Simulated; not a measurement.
Consider MgS.

The calculation's input:

```
crystal:
  lattice:
    - [0.0, -2.7552478472, -2.7552478472]
    - [-2.7552478472, 0.0, -2.7552478472]
    - [2.7552478472, 2.7552478472, -5.5104956944]
  atoms:
    - { symbol: Mg, position: [0.0, 0.0, 0.0] }
    - { symbol: Mg, position: [0.5, 0.5, 0.5] }
    - { symbol: S, position: [0.375, 0.375, 0.875] }
    - { symbol: S, position: [0.875, 0.875, 0.375] }
basis:
  ecutwfc: 520.0
kpoints:
  mp_grid: { grid: [9, 9, 8] }
hamiltonian:
  xc: pbesol
scf:
  occupations: { method: gaussian, width: 0.05 }
output:
  forces: true
  stress: true
  eigenvalues: true
  write_density: true
  write_potential: true
  elf: true
  volumetric_format: npy
```

Launched as:

```sh
dft run input.yaml --threads 1 --pin off --max-ram 2048MiB --backend cpu --events-out ev --progress --plain --runs-dir out
```

Space group F-43m; a structure from a database of computed crystals, not necessarily the ambient phase; changed on purpose from its base cell (mode 12 frozen in at +0.000 Å, equal normal strain along x, y and z -0.0250); computed pressure about 5 GPa in this cell.

Method: DFT PBEsol, scalar-relativistic, plane waves, PAW.

Q: What can the converged valence pseudo-density and electron localisation function tell about the bonding?

A: Mg–S (2.39 Å): the density is about 0.41 e/Å³ at the midpoint; the ELF peaks at about 0.90 in the valence shell of S, 0.8 Å from its nucleus, and falls to about 0.05 next to Mg (an ionic contact with no shared pair).

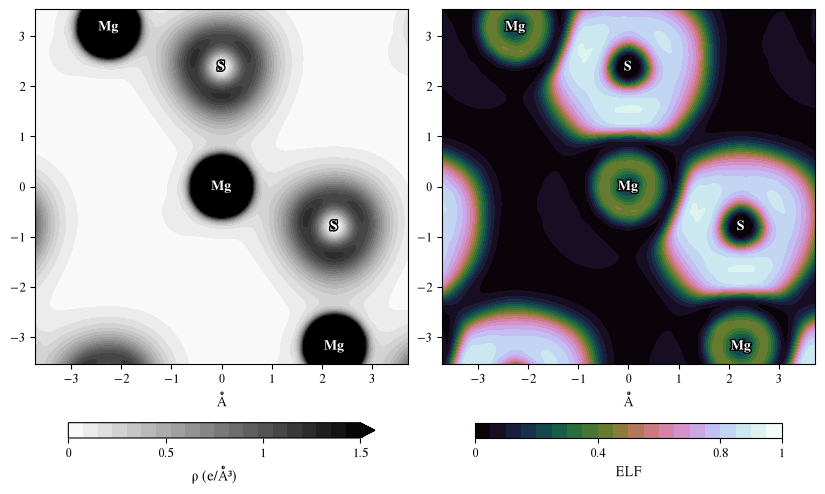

Computed valence pseudo-density and electron localisation function on the (11̄0) plane of the calculation cell, in this order. 

Core electrons are frozen (PAW), and the valence fields are smoothed inside the atomic spheres.

Cost: the PBEsol single point behind this (4 atoms in its input) needed 39 s of wall time on one thread of Arm Neoverse V2, with a peak memory of 0.56 GiB. The host was shared with other jobs. The program was a development build.
